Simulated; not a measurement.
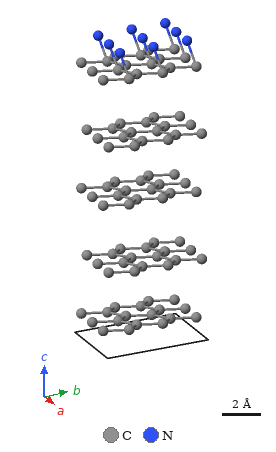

A slab of composition C$_{10}$N (cut from the Fmmm phase), before the constrained relaxation. A ball-and-stick model of the 3 × 3 repeat of the cell, outlined in the plane, without the vacuum, seen slightly off an axis.

Case: N put at a bridge C-C site. The slab is the (0 0 1) face of C with N on it. 4 atoms are held fixed.

The calculation used an electronic-structure code, DFT PBE+D3(BJ), scalar-relativistic, plane waves, PAW.

Input
```yaml
crystal:
  lattice:
    - [2.4655379968, 0.0, 0.0]
    - [-1.2327689984, 2.1341461181, 0.0]
    - [0.0, 0.0, 32.5979680033]
  atoms:
    - { symbol: C, position: [0.0833101796, 0.1666203592, 0.2607524494] }
    - { symbol: C, position: [0.4166898204, 0.8333796408, 0.2607524494] }
    - { symbol: C, position: [0.5833101796, 0.1666203592, 0.3650391026] }
    - { symbol: C, position: [0.9166898204, 0.8333796408, 0.3650391026] }
    - { symbol: C, position: [0.0833101796, 0.1666203592, 0.4693232413] }
    - { symbol: C, position: [0.4166898204, 0.8333796408, 0.4693232413] }
    - { symbol: C, position: [0.5833101796, 0.1666203592, 0.5736098945] }
    - { symbol: C, position: [0.9166898204, 0.8333796408, 0.5736098945] }
    - { symbol: C, position: [0.0833101796, 0.1666203592, 0.6778940332] }
    - { symbol: C, position: [0.4166898204, 0.8333796408, 0.6778940332] }
    - { symbol: "N", position: [0.0833101796, 0.6666203592, 0.7177738195] }
basis:
  ecutwfc: 420
kpoints:
  mp_grid: { grid: [12, 12, 1] }
hamiltonian:
  xc: pbe
  dispersion: d3bj
scf:
  occupations: { method: gaussian, width: 0.1 }
output:
  forces: true
  eigenvalues: true
  write_density: true
  write_potential: true
  elf: true
  volumetric_format: npy
relax:
  adjacent_minimum: "off"
  f_tol: 0.03
  max_steps: 70
  constraints: [{ sites: [0, 1, 2, 3] }]
efield:
  axis: 3
  dipole_correction: true
  ramp_width: 0.04
```

Run as
```bash
dft run input.yaml --threads 1 --pin off --max-ram 2560MiB --backend cpu --events-out ev --progress --plain --runs-dir out
```

Question: What does the optimiser find from here?

Answer: The energy falls by 1.200 eV per cell of the calculation in 16 accepted moves (19 points after the start). The largest force component goes from 3.5 to 0.017 eV/Å. The line search rejected the trial step at point 4 of the run, counted from 0. 2 steps only repeated the SCF at the same geometry. The forces were under the threshold at step 7 (counted from 0), but the run went on from there. The largest moves, 0.60 Å, are those of C5 and C6. C5 goes within the plane. By element the largest moves are C 0.60 Å, N 0.54 Å. The cell doesn't change. Near-neighbour distances that change, for instance: C9–N11 1.791 → 2.279 Å, C9–C10 1.423 → 1.460 Å, C10–N11 1.482 → 1.453 Å. Bond angles that change, for instance: C9–C10–N11 76.1° → 102.9°, C9–C10–N11 118.7° → 102.7°, C10–C9–C10 120.0° → 115.3°. The run may lie on a higher electronic state than the lowest, so the end point isn't shown to be the ground-state structure.

The end point in the same view:

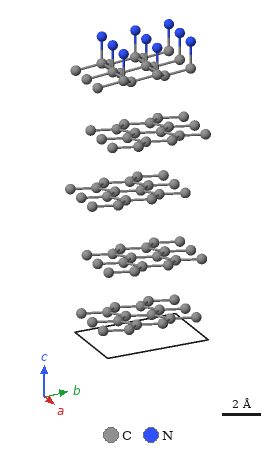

Limits of the set-up: the cell has an odd number of electrons but was run without spin polarisation; the periodic images lie only 2.5 Å apart, so the values are limited by the cell's size.

Cost: the PBE+D3(BJ) relaxation behind this (11 atoms in its input) took 12 min on one thread of Intel Xeon Platinum 8488C (Sapphire Rapids), with a peak memory of 0.73 GiB. The host was shared, so the time is rough. The program was a development build.
